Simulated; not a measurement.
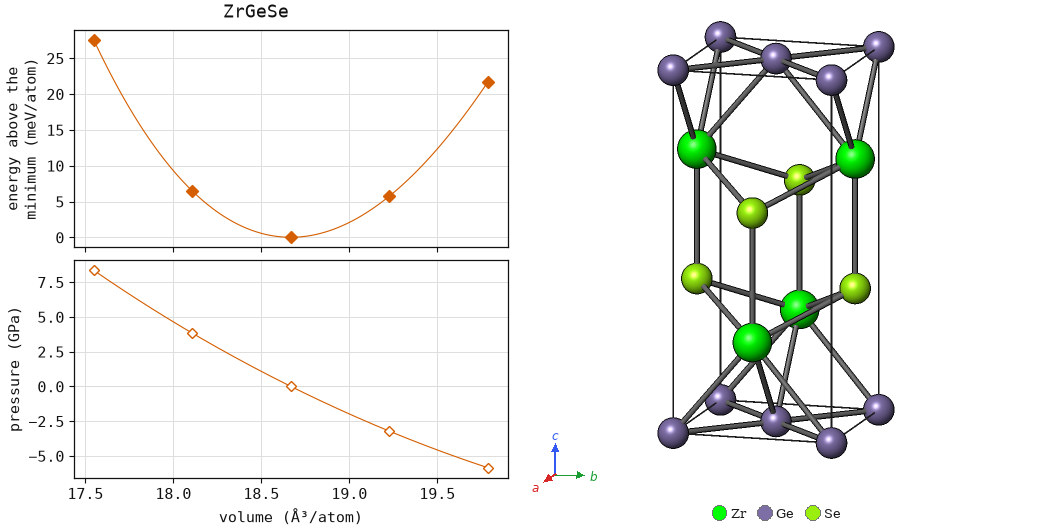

The figure shows the energy above the minimum and pressure against volume for ZrGeSe, space group P4/nmm (No. 129). The conventional cell is drawn beside the plot.

Structure:
```yaml
crystal:
  lattice:
    - [3.68056, 0.00000, 0.00000]
    - [0.00000, 3.68056, 0.00000]
    - [0.00000, 0.00000, 8.26831]
  atoms:
    - { symbol: Zr, position: [0.00000, 0.50000, 0.26310] }
    - { symbol: Zr, position: [0.50000, 0.00000, 0.73690] }
    - { symbol: Ge, position: [0.00000, 0.00000, 0.00000] }
    - { symbol: Ge, position: [0.50000, 0.50000, 0.00000] }
    - { symbol: Se, position: [0.00000, 0.50000, 0.61995] }
    - { symbol: Se, position: [0.50000, 0.00000, 0.38005] }
```

Method: third-order Birch-Murnaghan fit to density functional energies at scaled volumes of the given relaxed cell, shape and atoms relaxed at each volume (as far as symmetry leaves them free); energies count from the fitted minimum; plane waves with PAW datasets, Γ-centred k mesh. Level: PBEsol, no spin polarisation.

```
       setting     value
   wave cutoff    420 eV
        k mesh   10×10×4
   occupations  Gaussian
smearing width    0.1 eV
```

**How stiff is the solid, and where is its volume at rest?**

A third-order Birch–Murnaghan fit gives V0 = 18.67 Å³/atom, B0 = 116 GPa and B′ = 5.0.

**How does the pressure vary with volume?**

It falls from 8.35 GPa at volume 17.548 Å³/atom to −5.85 GPa at 19.788 Å³/atom, and changes sign near 18.67 Å³/atom.

**Is there a gap?**

No, the levels on the k mesh show a metal at every point.

Wall time of the runs with 6 atoms in the input, where recorded: PBEsol fixed-volume relaxation (4 runs), 1.7 to 2.3 min each on one thread of Arm Neoverse V1; PBEsol cell relaxation, 2.8 min on one thread of Arm Neoverse V2. Launch command: `dft run input.yaml --threads 1 --pin off --max-ram 2560MiB --backend cpu --events-out ev --progress --plain --runs-dir out`. The times give a sense of scale, and aren't a controlled comparison. The hosts were shared with other jobs. The program was a development build.
